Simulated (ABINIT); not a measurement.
**Geometry relaxation, with input and output: Al$_{2}$Cu (part 3 of 3)**

Continued. System: Al$_{2}$Cu (P4/mmm, 3 atoms in the cell). Method: Kohn-Sham DFT of a periodic cell, PBEsol, PseudoDojo NC SR PBEsol v0.4.1 standard, no spin polarisation (ABINIT 10.8.3); cutoff 1251.72 eV, 5×5×6 k-mesh, fermi-dirac of 0.05 eV. The structure derives from a Materials Project entry.

Geometry of the input (Å; fractional positions):
```
4.1052  0.0000  0.0000
0.0000  4.1052  0.0000
0.0000  0.0000  2.8913
Cu 0.0000  0.0000  0.0000
Al 0.0000  0.5000  0.5000
Al 0.5000  0.0000  0.5000
```

What the program printed, continued:
```
  4.05E-10
   0.0000  0.0000  0.3333    1  2.27805E-13 kpt; spin; max resid(k); each band:
  1.87E-15 1.55E-16 1.65E-16 3.29E-16 2.19E-16 5.29E-16 1.41E-15 1.41E-15
  3.74E-15 1.82E-16 2.82E-15 1.01E-15 1.02E-15 2.79E-15 8.82E-16 2.28E-13
  7.50E-14
   0.2000  0.0000  0.3333    1  5.20663E-13 kpt; spin; max resid(k); each band:
  1.88E-15 1.18E-16 1.42E-16 3.46E-16 2.41E-16 1.66E-15 1.60E-15 1.01E-15
  4.06E-15 1.02E-14 1.80E-15 2.35E-15 9.78E-16 7.96E-16 1.22E-15 2.53E-13
  5.21E-13
   0.4000  0.0000  0.3333    1  2.62711E-15 kpt; spin; max resid(k); each band:
  1.90E-15 9.07E-17 9.97E-17 2.98E-16 3.34E-16 1.65E-15 1.41E-15 1.63E-15
  2.63E-15 1.46E-15 2.11E-15 1.92E-15 1.01E-15 9.18E-16 3.01E-16 6.89E-16
  1.70E-15
   0.2000  0.2000  0.3333    1  1.28459E-10 kpt; spin; max resid(k); each band:
  1.80E-15 1.23E-16 1.22E-16 3.51E-16 2.73E-16 1.69E-15 1.63E-15 9.11E-16
  5.06E-15 4.83E-15 1.29E-15 2.29E-15 1.81E-15 5.46E-16 9.50E-16 1.28E-10
  1.91E-16
   0.4000  0.2000  0.3333    1  1.85366E-09 kpt; spin; max resid(k); each band:
  1.87E-15 8.70E-17 1.34E-16 3.66E-16 4.30E-16 1.79E-15 1.58E-15 1.71E-15
  1.69E-15 2.48E-15 2.02E-15 1.72E-15 1.25E-15 7.00E-16 2.02E-15 4.41E-12
  1.85E-09
   0.4000  0.4000  0.3333    1  2.87205E-15 kpt; spin; max resid(k); each band:
  1.85E-15 8.92E-17 9.40E-17 3.58E-16 1.02E-15 2.04E-15 1.92E-15 7.08E-16
  3.62E-16 2.87E-15 1.77E-15 2.29E-15 5.98E-16 1.21E-15 1.17E-15 9.50E-16
  2.45E-16
   0.0000  0.0000  0.5000    1  6.26771E-15 kpt; spin; max resid(k); each band:
  1.75E-15 1.31E-16 1.31E-16 4.47E-16 2.28E-16 1.84E-15 1.50E-15 1.50E-15
  5.14E-16 9.92E-17 6.27E-15 3.57E-15 1.49E-15 5.20E-16 1.30E-16 1.30E-16
  2.91E-16
   0.2000  0.0000  0.5000    1  2.89545E-15 kpt; spin; max resid(k); each band:
  1.81E-15 1.07E-16 1.52E-16 3.94E-16 7.31E-16 2.05E-15 1.74E-15 1.56E-15
  5.09E-16 1.40E-16 2.64E-15 3.66E-16 1.56E-15 2.90E-15 1.49E-16 3.64E-16
  1.64E-15
   0.4000  0.0000  0.5000    1  3.81291E-15 kpt; spin; max resid(k); each band:
  1.78E-15 8.69E-17 1.77E-16 4.04E-16 2.00E-15 2.18E-15 1.24E-15 1.66E-15
  1.81E-15 3.61E-15 3.81E-15 1.91E-15 2.07E-15 7.41E-16 1.71E-16 4.15E-16
  1.45E-15
   0.2000  0.2000  0.5000    1  2.15206E-11 kpt; spin; max resid(k); each band:
  1.84E-15 1.35E-16 9.41E-17 3.56E-16 1.21E-15 2.32E-15 1.62E-15 1.90E-15
  1.76E-15 2.15E-16 2.72E-15 3.51E-16 1.29E-15 2.48E-15 2.15E-16 2.19E-15
  2.15E-11
   0.4000  0.2000  0.5000    1  3.42784E-15 kpt; spin; max resid(k); each band:
  1.86E-15 9.21E-17 1.15E-16 3.53E-16 2.11E-15 1.98E-15 2.37E-15 1.76E-15
  1.19E-15 5.08E-16 3.43E-15 1.33E-15 2.08E-15 1.37E-15 2.46E-16 9.31E-16
  2.62E-16
   0.4000  0.4000  0.5000    1  3.45385E-15 kpt; spin; max resid(k); each band:
  1.88E-15 9.51E-17 9.09E-17 3.55E-16 2.08E-15 1.92E-15 1.79E-16 8.22E-16
  3.45E-15 9.30E-16 2.77E-15 1.82E-16 1.14E-15 6.43E-16 1.94E-15 1.50E-15
  2.91E-16
 reduced coordinates (array xred) for    3 atoms
       0.000000000000      0.000000000000      0.000000000000
       0.000000000000      0.500000000000      0.500000000000
       0.500000000000      0.000000000000      0.500000000000
 rms dE/dt=  0.0000E+00; max dE/dt=  0.0000E+00; dE/dt below (all hartree)
    1       0.000000000000      0.000000000000      0.000000000000
    2       0.000000000000      0.000000000000      0.000000000000
    3       0.000000000000      0.000000000000      0.000000000000

 cartesian coordinates (angstrom) at end:
    1      0.00000000000000     0.00000000000000     0.00000000000000
    2      0.00000000000000     2.03032877988434     1.43628112927068
    3      2.03032877988434     0.00000000000000     1.43628112927068

 cartesian forces (hartree/bohr) at end:
    1     -0.00000000000000    -0.00000000000000    -0.00000000000000
    2     -0.00000000000000    -0.00000000000000    -0.00000000000000
    3     -0.00000000000000    -0.00000000000000    -0.00000000000000
 frms,max,avg= 0.0000000E+00 0.0000000E+00   0.000E+00  0.000E+00  0.000E+00 h/b

 cartesian forces (eV/Angstrom) at end:
    1     -0.00000000000000    -0.00000000000000    -0.00000000000000
    2     -0.00000000000000    -0.00000000000000    -0.00000000000000
    3     -0.00000000000000    -0.00000000000000    -0.00000000000000
 frms,max,avg= 0.0000000E+00 0.0000000E+00   0.000E+00  0.000E+00  0.000E+00 e/A
 length scales=  7.673530679060  7.673530679060  5.428355948262 bohr
              =  4.060657559769  4.060657559769  2.872562258541 angstroms
 Fermi (or HOMO) energy (eV) =   7.60319   Average Vxc (eV)= -10.54538
 Eigenvalues (   eV  ) for nkpt=  24  k points:
 kpt#   1, nband= 17, wtk=  0.00667, kpt=  0.0000  0.0000  0.0000 (reduced coord)
-106.04970  -63.60931  -63.60931  -63.59170   -2.96429    2.30346    2.81480    3.52737
   3.70142    3.70142    5.34343    5.34343    7.87696    8.63493   13.72478   14.10216
  14.10216
 kpt#   2, nband= 17, wtk=  0.02667, kpt=  0.2000  0.0000  0.0000 (reduced coord)
-106.04970  -63.60935  -63.60931  -63.59170   -2.62395    1.97235    2.74362    3.43335
   3.68911    3.70333    3.96785    5.71371    8.39422   10.77523   11.67041   12.39497
  14.05789
 kpt#   3, nband= 17, wtk=  0.02667, kpt=  0.4000  0.0000  0.0000 (reduced coord)
-106.04970  -63.60942  -63.60931  -63.59171   -1.71085    0.46752    2.74212    3.31508
   3.46632    3.66942    3.70641    6.49287    9.10691    9.74072   10.45156   14.77780
  14.88884
 kpt#   4, nband= 17, wtk=  0.02667, kpt=  0.2000  0.2000  0.0000 (reduced coord)
-106.04970  -63.60935  -63.60935  -63.59171   -2.28255    1.97922    2.52441    3.28118
   3.69059    3.69210    4.10717    4.33428    9.12327   10.53818   11.61995   14.39660
  14.82006
 kpt#   5, nband= 17, wtk=  0.05333, kpt=  0.4000  0.2000  0.0000 (reduced coord)
-106.04970  -63.60942  -63.60935  -63.59171   -1.36176    0.74409    2.58141    3.14745
   3.49641    3.67215    3.69497    4.78609    7.24571   11.78133   13.32414   15.13550
  15.25470
 kpt#   6, nband= 17, wtk=  0.02667, kpt=  0.4000  0.4000  0.0000 (reduced coord)
-106.04970  -63.60942  -63.60941  -63.59172   -0.40198    1.35097    1.61837    2.71020
   3.45310    3.67631    3.67688    3.69494    5.72674   14.89183   16.11278   16.23157
  16.87127
 kpt#   7, nband= 17, wtk=  0.01333, kpt=  0.0000  0.0000  0.1667 (reduced coord)
-106.04950  -63.60903  -63.60903  -63.59519   -2.45526    2.46350    2.99046    3.30678
   3.30678    3.57496    6.15608    6.15608    8.16349    8.89095    9.81203   14.53340
  14.53340
 kpt#   8, nband= 17, wtk=  0.05333, kpt=  0.2000  0.0000  0.1667 (reduced coord)
-106.04950  -63.60907  -63.60903  -63.59519   -2.11755    2.17890    2.92194    3.30284
   3.31915    3.51497    4.58108    6.48931    8.68969    9.96565   11.28332   12.04802
  13.12580
 kpt#   9, nband= 17, wtk=  0.05333, kpt=  0.4000  0.0000  0.1667 (reduced coord)
-106.04950  -63.60912  -63.60903  -63.59519   -1.20560    0.83476    2.90012    3.35270
   3.41555    3.42996    3.74549    7.26555    9.37506   10.07775   10.28730   11.71325
  13.54714
 kpt#  10, nband= 17, wtk=  0.05333, kpt=  0.2000  0.2000  0.1667 (reduced coord)
-106.04950  -63.60907  -63.60907  -63.59519   -1.77934    2.16693    2.74606    3.29815
   3.31215    3.43630    4.72552    4.88680    9.33407   10.69540   10.92895   12.02726
  14.90305
 kpt#  11, nband= 17, wtk=  0.10667, kpt=  0.4000  0.2000  0.1667 (reduced coord)
-106.04950  -63.60912  -63.60906  -63.59519   -0.86168    1.09350    2.75857    3.24087
   3.35028    3.44247    3.81836    5.40257    7.56858   11.35630   11.98812   13.41253
  14.51361
 kpt#  12, nband= 17, wtk=  0.05333, kpt=  0.4000  0.4000  0.1667 (reduced coord)
-106.04950  -63.60912  -63.60912  -63.59519    0.08755    1.61065    1.95721    2.87758
   3.38538    3.50387    3.87897    4.05512    5.94507   12.33516   13.44958   14.58237
  16.26415
 kpt#  13, nband= 17, wtk=  0.01333, kpt=  0.0000  0.0000  0.3333 (reduced coord)
-106.04910  -63.60848  -63.60848  -63.60217   -0.96794    2.78944    2.84407    2.84407
   3.08134    3.67099    5.98183    7.93390    7.93390    9.11036    9.94575   13.63347
  13.63347
 kpt#  14, nband= 17, wtk=  0.05333, kpt=  0.2000  0.0000  0.3333 (reduced coord)
-106.04910  -63.60850  -63.60848  -63.60216   -0.64451    2.48799    2.86888    2.98513
   3.18680    3.62723    5.76228    6.27408    8.24504    9.52172   11.57838   12.41558
  12.89621
 kpt#  15, nband= 17, wtk=  0.05333, kpt=  0.4000  0.0000  0.3333 (reduced coord)
-106.04910  -63.60854  -63.60848  -63.60215    0.23978    1.67251    2.91139    3.13335
   3.44953    3.55751    4.13664    7.01378    8.62344    9.06670   11.05901   11.15843
  12.84874
 kpt#  16, nband= 17, wtk=  0.05333, kpt=  0.2000  0.2000  0.3333 (reduced coord)
-106.04910  -63.60850  -63.60850  -63.60216   -0.32396    2.45123    2.77869    3.05828
   3.27227    3.56396    5.96820    6.06189    6.55493   10.72271   11.01557   12.20820
  12.69902
 kpt#  17, nband= 17, wtk=  0.10667, kpt=  0.4000  0.2000  0.3333 (reduced coord)
-106.04910  -63.60854  -63.60850  -63.60214    0.55011    1.84218    2.83562    3.20228
   3.40191    3.52824    4.30431    6.63380    7.25556    8.68241    9.83698   12.59526
  13.68964
 kpt#  18, nband= 17, wtk=  0.05333, kpt=  0.4000  0.4000  0.3333 (reduced coord)
-106.04910  -63.60853  -63.60853  -63.60213    1.36103    2.04552    2.66075    3.23305
   3.37729    3.61246    4.62661    4.80083    6.60230    8.57071   10.03173   10.64693
  12.74108
 kpt#  19, nband= 17, wtk=  0.00667, kpt=  0.0000  0.0000  0.5000 (reduced coord)
-106.04889  -63.60820  -63.60820  -63.60565    1.09210    1.56555    2.67340    2.67340
   2.95415    3.71942    4.79229   10.38662   10.38662   10.44663   10.49144   10.49144
  10.84508
 kpt#  20, nband= 17, wtk=  0.02667, kpt=  0.2000  0.0000  0.5000 (reduced coord)
-106.04889  -63.60822  -63.60820  -63.60564    1.29736    1.86425    2.66357    2.69611
   3.02079    3.68698    4.78845    7.83173    8.03166   10.59051   10.82952   11.65913
  12.31916
 kpt#  21, nband= 17, wtk=  0.02667, kpt=  0.4000  0.0000  0.5000 (reduced coord)
-106.04889  -63.60824  -63.60820  -63.60563    1.70923    2.44042    2.65997    2.73337
   3.39514    3.63632    4.72466    5.67375    6.34671   11.20368   11.57909   12.57740
  12.68752
 kpt#  22, nband= 17, wtk=  0.02667, kpt=  0.2000  0.2000  0.5000 (reduced coord)
-106.04889  -63.60822  -63.60822  -63.60563    1.47670    2.17534    2.48622    2.94233
   3.07586    3.64603    4.80143    7.51593    7.88510    8.80167    9.15124   12.54137
  14.33785
 kpt#  23, nband= 17, wtk=  0.05333, kpt=  0.4000  0.2000  0.5000 (reduced coord)
-106.04889  -63.60824  -63.60822  -63.60562    1.82731    2.34812    2.76166    3.25085
   3.40799    3.58555    4.84214    5.77581    6.47689    9.27758    9.30163   10.63422
  12.38948
 kpt#  24, nband= 17, wtk=  0.02667, kpt=  0.4000  0.4000  0.5000 (reduced coord)
-106.04889  -63.60824  -63.60824  -63.60560    2.04122    2.17792    3.41154    3.45636
   3.60331    3.87961    5.09981    5.73550    6.67892    7.42530    7.91815    8.75136
  10.65179
 Total charge density [el/Bohr^3]
)     Maximum=    4.4173E+00  at reduced coord.    0.9444    0.9630    0.0000
)Next maximum=    4.4173E+00  at reduced coord.    0.0556    0.9630    0.0000
)     Minimum=    1.6349E-03  at reduced coord.    0.5000    0.0000    0.5000
)Next minimum=    1.6349E-03  at reduced coord.    0.0000    0.5000    0.5000
   Integrated=    2.5000E+01

--- !EnergyTerms
iteration_state     : {dtset: 1, itime: 4, icycle: 1, }
comment             : Components of total free energy in Hartree
kinetic             :  8.83901296552568E+01
hartree             :  9.20819664264807E+01
xc                  : -2.52547829563408E+01
Ewald energy        : -8.49416537142256E+01
psp_core            :  1.79930566158478E+00
local_psp           : -2.33736928590820E+02
non_local_psp       : -3.24402952900363E+01
internal            : -1.94102258808101E+02
'-kT*entropy'       : -3.20266554954187E-04
total_energy        : -1.94102579074655E+02
total_energy_eV     : -5.28180025054152E+03
band_energy         : -1.97618172212901E+01
...

 Cartesian components of stress tensor (hartree/bohr^3)
  sigma(1 1)=  4.89364101E-07  sigma(3 2)=  0.00000000E+00
  sigma(2 2)=  4.89364101E-07  sigma(3 1)=  0.00000000E+00
  sigma(3 3)= -1.24500266E-06  sigma(2 1)=  0.00000000E+00

-Cartesian components of stress tensor (GPa)         [Pressure=  2.6114E-03 GPa]
- sigma(1 1)=  1.43975889E-02  sigma(3 2)=  0.00000000E+00
- sigma(2 2)=  1.43975889E-02  sigma(3 1)=  0.00000000E+00
- sigma(3 3)= -3.66292428E-02  sigma(2 1)=  0.00000000E+00

== END DATASET(S) ==============================================================
================================================================================

 -outvars: echo values of variables after computation  --------
            acell      7.6735306791E+00  7.6735306791E+00  5.4283559483E+00 Bohr
           etotal     -1.9410257907E+02
            fcart     -0.0000000000E+00 -0.0000000000E+00 -0.0000000000E+00
                      -0.0000000000E+00 -0.0000000000E+00 -0.0000000000E+00
                      -0.0000000000E+00 -0.0000000000E+00 -0.0000000000E+00
           strten      4.8936410112E-07  4.8936410112E-07 -1.2450026583E-06
                       0.0000000000E+00  0.0000000000E+00  0.0000000000E+00
           xangst      0.0000000000E+00  0.0000000000E+00  0.0000000000E+00
                       0.0000000000E+00  2.0303287799E+00  1.4362811293E+00
                       2.0303287799E+00  0.0000000000E+00  1.4362811293E+00
             xred      0.0000000000E+00  0.0000000000E+00  0.0000000000E+00
                       0.0000000000E+00  5.0000000000E-01  5.0000000000E-01
                       5.0000000000E-01  0.0000000000E+00  5.0000000000E-01
 Calculation completed.
```

Trajectory as extended XYZ (Å, eV, eV/Å), 4 frames, from step=0 to step=3:
```
3
Lattice="4.1052 0.0000 0.0000 0.0000 4.1052 0.0000 0.0000 0.0000 2.8913" Properties=species:S:1:pos:R:3:forces:R:3 step=0 energy=-5281.78801
Cu    0.0000    0.0000    0.0000    0.0000   0.0000   0.0000
Al    0.0000    2.0526    1.4457    0.0000   0.0000   0.0000
Al    2.0526    0.0000    1.4457    0.0000   0.0000   0.0000
3
Lattice="4.0927 0.0000 0.0000 0.0000 4.0927 0.0000 0.0000 0.0000 2.8848" Properties=species:S:1:pos:R:3:forces:R:3 step=1 energy=-5281.79404
Cu    0.0000    0.0000    0.0000    0.0000   0.0000   0.0000
Al    0.0000    2.0464    1.4424    0.0000   0.0000   0.0000
Al    2.0464    0.0000    1.4424    0.0000   0.0000   0.0000
3
Lattice="4.0597 0.0000 0.0000 0.0000 4.0597 0.0000 0.0000 0.0000 2.8710" Properties=species:S:1:pos:R:3:forces:R:3 step=2 energy=-5281.80023
Cu    0.0000    0.0000    0.0000    0.0000   0.0000   0.0000
Al    0.0000    2.0298    1.4355    0.0000   0.0000   0.0000
Al    2.0298    0.0000    1.4355    0.0000   0.0000   0.0000
3
Lattice="4.0607 0.0000 0.0000 0.0000 4.0607 0.0000 0.0000 0.0000 2.8726" Properties=species:S:1:pos:R:3:forces:R:3 step=3 energy=-5281.80025
Cu    0.0000    0.0000    0.0000    0.0000   0.0000   0.0000
Al    0.0000    2.0303    1.4363    0.0000   0.0000   0.0000
Al    2.0303    0.0000    1.4363    0.0000   0.0000   0.0000
```

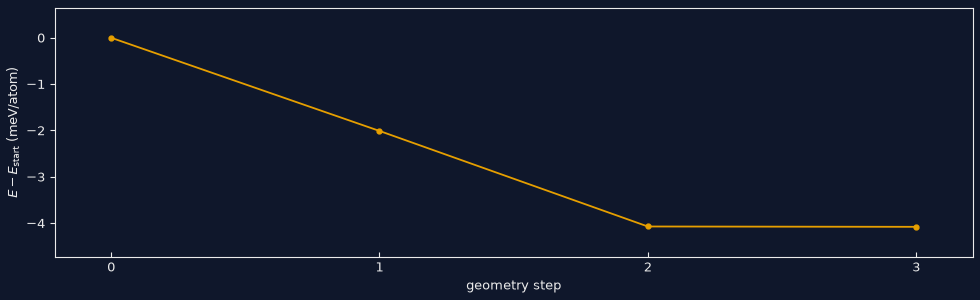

Progress of the relaxation, step by step (steps are counted from 0).

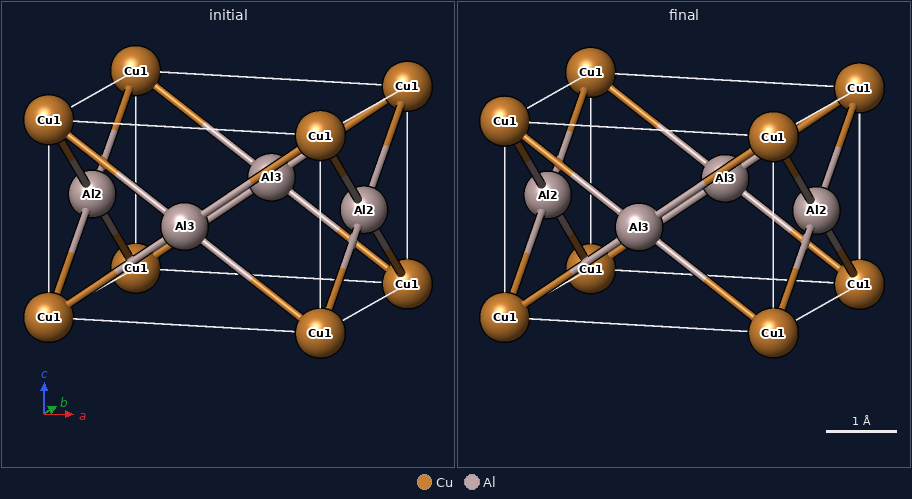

Before (left) and after (right) the relaxation, at one scale (ball-and-stick view of the cell of the calculation, seen slightly off an axis). Over 3 geometry steps the energy falls by 4.1 meV per atom. All forces vanish by symmetry, so only the cell relaxes. No atom moves by more than 0.005 Å relative to the cell. The volume changes by −2.8 %, with a = b 4.105 → 4.061 Å (−1.1 %), c 2.891 → 2.873 Å (−0.6 %). Among the contacts that change: Cu1–Al2 2.511 → 2.487 Å. The space group stays P4/mmm (No. 123). (Atoms are counted from 1 in the order of the input.)

Run time: the PBEsol cell relaxation behind this (3 atoms in its input) needed 5.5 min of wall time on one thread of Arm Neoverse V2. The command was `abinit run.abi > log 2>&1`. The host was shared, so the time is rough.
